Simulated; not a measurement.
HgF₂

The calculation's input:

```
crystal:
  lattice:
    - [0.0, 2.7693791894, 2.7693791894]
    - [2.7693791894, 0.0, 2.7693791894]
    - [2.7693791894, 2.7693791894, 0.0]
  atoms:
    - { symbol: Hg, position: [0.0, 0.0, 0.0] }
    - { symbol: F, position: [0.25, 0.25, 0.25] }
    - { symbol: F, position: [0.75, 0.75, 0.75] }
basis:
  ecutwfc: 420
kpoints:
  mp_grid: { grid: [8, 8, 8] }
hamiltonian:
  xc: pbesol
scf:
  occupations: { method: fixed }
output:
  forces: true
  stress: true
  eigenvalues: true
  write_density: true
  write_potential: true
  elf: true
  volumetric_format: npy
relax:
  adjacent_minimum: "off"
  f_tol: 0.001
  max_steps: 60
  cell: { stress_tol: 0.02, p_target: 25.0 }
```

Run with:

```sh
dft run input.yaml --threads 1 --pin off --max-ram 1228MiB --backend cpu --events-out ev --progress --plain --runs-dir out
```

Below, planes, directions and counts refer to the conventional cell (a = 5.24 Å, b = 5.24 Å, c = 5.24 Å, α = 90.00°, β = 90.00°, γ = 90.00°).

The fields are those of the relaxed geometry.

Space group Fm-3m; computed pressure about 25 GPa in this cell.

The calculation used an electronic-structure code, DFT PBEsol, scalar-relativistic, plane waves, PAW.

What will maps of the valence pseudo-density and electron localisation function show?

Answer. Hg–F (2.27 Å): ρ at the midpoint is about 0.48 e/Å³, with its minimum of 0.43 e/Å³ about 1.2 Å from Hg; the ELF is about 0.15 at the midpoint: no shared electron pair shows on this line.

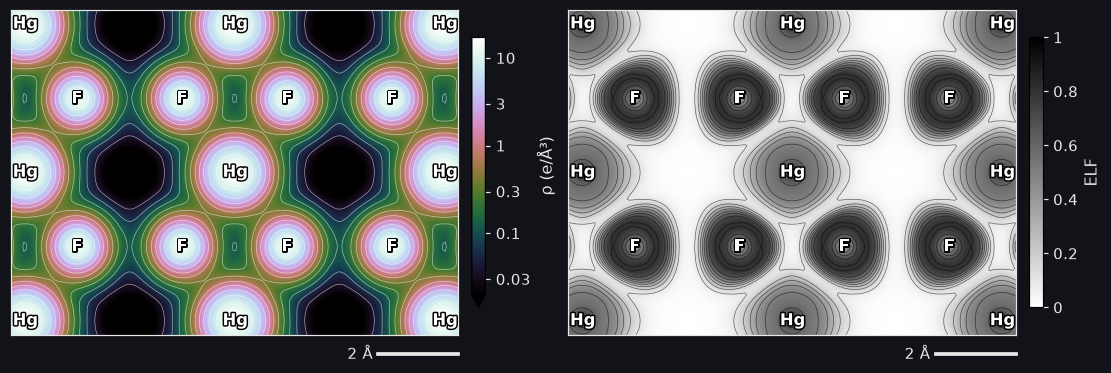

Computed valence pseudo-density and electron localisation function on the (011) plane of the conventional cell, in this order. 

Core electrons are frozen (PAW), and the valence fields are smoothed inside the atomic spheres.

Cost: the PBEsol cell relaxation behind this (3 atoms in its input) took 6.1 s on one thread of Intel Xeon 6975P-C (Granite Rapids). The host was shared, and the program was a development build.
